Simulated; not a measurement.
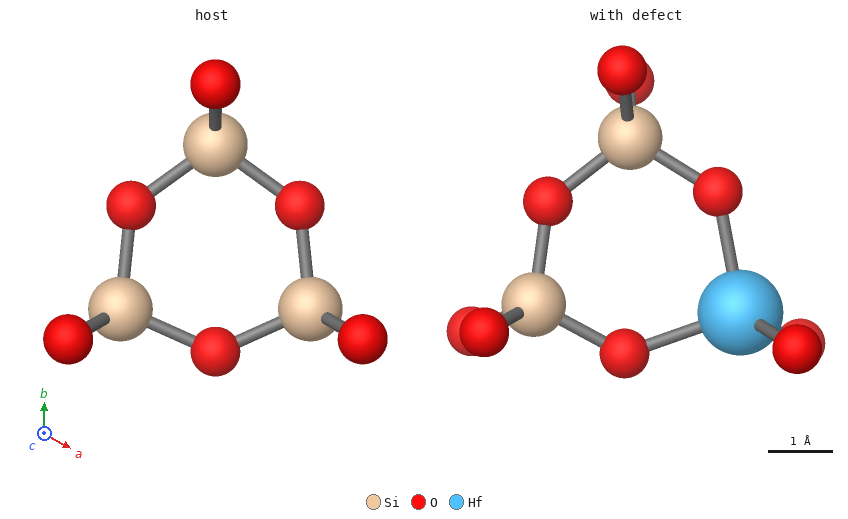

Left: perfect SiO2. Right: the same region with one point defect, after relaxing the atoms in a supercell of 36 sites. A ball-and-stick model of the atoms within 4.6 Å of one point, in a slice 5.0 Å thick across the line of sight, seen along the c axis.

All numbers below come from DFT PBE, scalar-relativistic, plane waves, PAW. Settings: plane-wave cutoff 420 eV; k-point mesh 2 × 2 × 2; occupations gaussian; smearing width 0.01 eV; collinear spin. The cell is small and the k-mesh coarse, so the numbers are rough. A uniform background neutralises the charged cell. The axes drawn are those of the host's conventional cell.

Which defect is it?

A silicon atom is replaced by hafnium.

The charge state of the cell is +1.

What does the relaxation do around it?

In the host the Si atom has 4 O at 1.62 to 1.64 Å; the Hf atom ends with 4 O at 1.94 to 1.95 Å. Of the host's atoms, an oxygen atom moves furthest from its site, by 0.42 Å. The Hf atom itself moves about 0.09 Å from where it was put, the exact value depending on how a shift of the host is counted.

Wall time of the runs with 36 atoms in the input, where recorded: PBE single point, 8.1 s; PBE relaxation, 3.6 min. They ran on 4 threads of Arm Neoverse V1. This isn't a like-for-like benchmark. The machines were shared, so the times are rough. The program was a development build.
